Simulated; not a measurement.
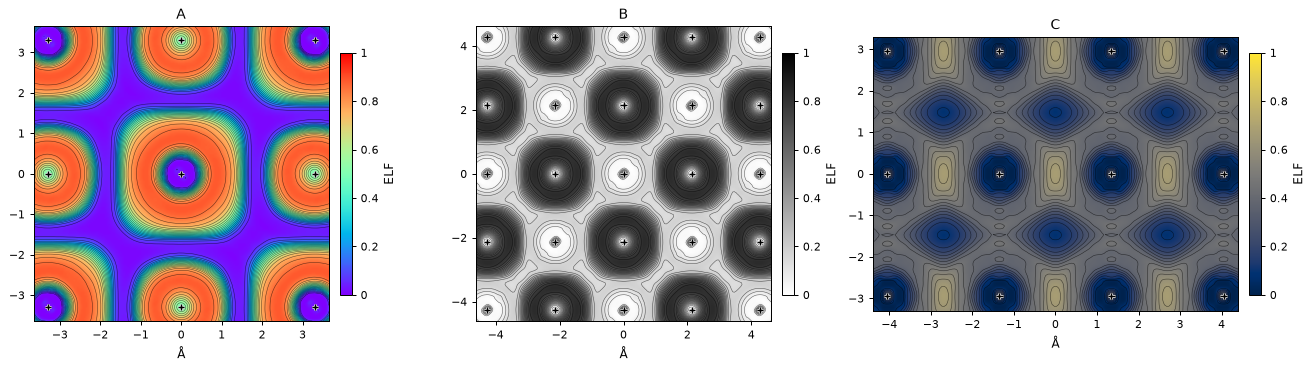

The ELF of 3 systems, each on a plane through atoms (crosses mark nuclei in the plane).

These are results of an electronic-structure code, Kohn-Sham DFT of a periodic cell, HSE06 form with a typed share of exact exchange, built-in PAW, not measurements.

System 1: KBr, the (100) plane of the conventional cell. Space group Fm-3m.

System 2: Ge, the (11̄0) plane of the conventional cell. Space group Cmmm; a cell that goes back to a database of computed crystals (as listed there, or changed since), not necessarily the ambient phase.

System 3: GaN, the (100) plane of the conventional cell. Space group Fm-3m; a cell that goes back to a database of computed crystals (as listed there, or changed since), not necessarily the ambient phase; computed pressure about −10 GPa in this cell.

```
CELL_PARAMETERS angstrom
4.27047 0.00000 0.00000
0.00000 4.27047 0.00000
0.00000 0.00000 4.27047
ATOMIC_POSITIONS crystal
Ga 0.00000 0.00000 0.00000
Ga 0.50000 0.50000 0.00000
Ga 0.50000 0.00000 0.50000
Ga 0.00000 0.50000 0.50000
N 0.50000 0.00000 0.00000
N 0.00000 0.50000 0.00000
N 0.00000 0.00000 0.50000
N 0.50000 0.50000 0.50000
```

> Match each panel to its system.

Panel A is system 1, KBr: the plane holds Br and K. K–Br (3.30 Å): the ELF is about 0.10 at the midpoint; an ionic contact with no shared pair. Panel B is system 3, GaN: the plane holds Ga and N. Ga–N (2.14 Å): the ELF peaks at about 0.85 in the valence shell of N, 0.7 Å from its nucleus, and is about 0.35 at the midpoint. Panel C is system 2, Ge: the plane holds Ge. Ge–Ge (2.70 Å): the ELF peaks at about 0.65 between the atoms.

Run times: 3 timed runs behind this needed 7.7 to 10 s of wall time each, on 2 threads of Arm Neoverse V1 or Arm Neoverse V2. Launch command: `dft run input.yaml --threads 2 --pin off --max-ram 5632MiB --backend cpu --events-out ev --progress --plain --runs-dir out`. The hosts were shared with other jobs. The program was a development build.
